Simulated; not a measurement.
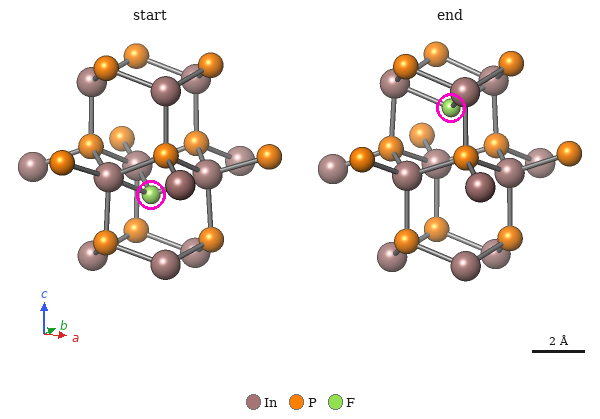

The two relaxed end points of a path for a defect cell of composition In$_{16}$P$_{16}$F (cell charge −1) (33 atoms in the cell). The picture is a ball-and-stick view of the atoms within 5.3 Å of the middle of the path, seen slightly off an axis. The moving atom is ringed, with any periodic copies. Bonds to atoms that aren't drawn are left out.

Level of theory: DFT PBEsol, scalar-relativistic, plane waves, PAW.

Settings: plane-wave cutoff 420 eV; k-point mesh 2 × 2 × 2; Gaussian smearing 0.02 eV; 5 movable images; climbing image.

Predict the minimum-energy path and its barrier.

Answer. The two ends have the same energy, and the highest point, image 3, lies 1.15 eV above the start. The F atom travels furthest, 3.41 Å from end to end, along +c, on a straight line. At the highest image its nearest neighbour (In) is 2.39 Å away, against 2.44 Å at the start, and the surrounding atoms stand up to 0.11 Å off the mean of their end positions. The band converged in 6 iterations, with a climbing image at the top.

Energies of the converged images:

```csv
image,path (Å),E (eV)
0,0.00,0.000
1,0.56,0.267
2,1.13,0.850
3,1.69,1.150
4,2.31,0.849
5,2.93,0.293
6,3.55,0.000
```

The geometry at the top of the path:

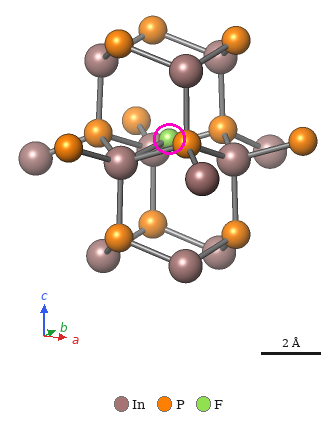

Limits of the set-up: the periodic images lie only 8.3 Å apart, so the values are limited by the cell's size; the cell is charged, on a uniform background, and energies carry no finite-size correction.

Time and hardware: the PBEsol path search behind this (33 atoms in its input) took 8.8 min on 4 threads of Intel Xeon 6975P-C (Granite Rapids), with a peak memory of 5.8 GiB. Command: `dft run input.yaml --threads 4 --pin off --max-ram 8192MiB --backend cpu --events-out ev --progress --plain --runs-dir out`. The host was shared, so the time is rough. The program was a development build.
